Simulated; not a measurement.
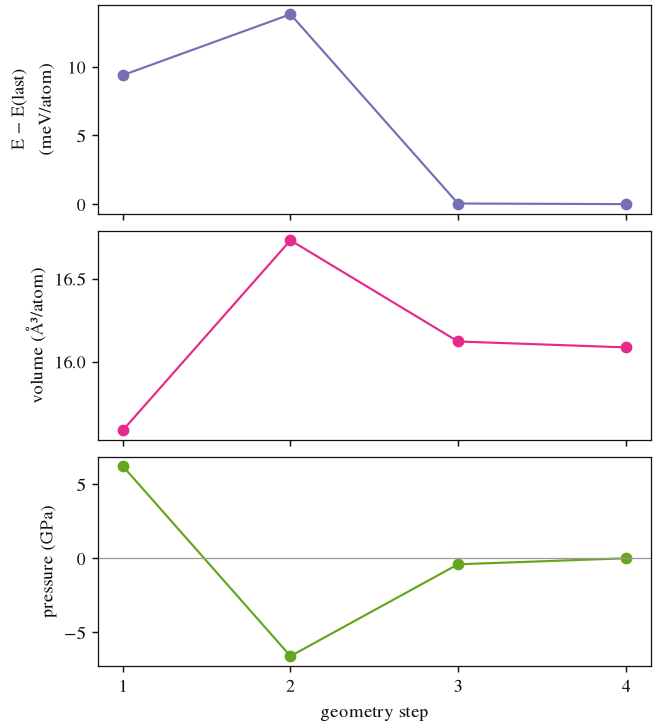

History of a geometry optimisation. Atoms and cell relax. A closing SCF on a freshly chosen basis isn't drawn.

```
crystal:
  lattice:
    - [3.1471886123, 0.0, 0.0]
    - [0.0, 3.1471886123, 0.0]
    - [0.0, 0.0, 3.1471886123]
  atoms:
    - { symbol: Ti, position: [0.5, 0.5, 0.5] }
    - { symbol: Pt, position: [0.0, 0.0, 0.0] }
kpoints:
  mp_grid: { grid: [10, 10, 10] }
scf:
  occupations: { method: fermi_dirac, width: 0.05 }
  lower_state_search: "off"
hamiltonian:
  xc: pbe
  pseudopotentials: { kind: all_electron, lapw: { basis_error: 0.001 } }
output:
  forces: true
  stress: true
relax:
  f_tol: 0.005
  max_steps: 80
  cell: {}
```

Launched with:
```bash
dft run input.yaml --threads 1 --pin off --max-ram 2048MiB --backend cpu --events-out ev --progress --plain --runs-dir out
```

**How did it end, and what did it gain?**

The optimisation met its thresholds at geometry 4, counting the start as the first. The energy fell by about 9.4 meV/atom from the first step to the last. Step 2 went uphill and was rejected by the line search. All forces vanish by symmetry, so only the cell moves.

**What happens to the cell?**

The volume grows from 15.59 to 16.09 Å³ per atom (+3.2 %), overshooting to 16.73 at step 2, as the pressure goes from 6.2 GPa to about 0 GPa. The start was compressed.

Cost: the run behind this (2 atoms in its input) took 34 s of wall time on one thread of Intel Xeon 6975P-C (Granite Rapids), with a peak memory of 0.42 GiB. The host was shared, and the program was a development build.
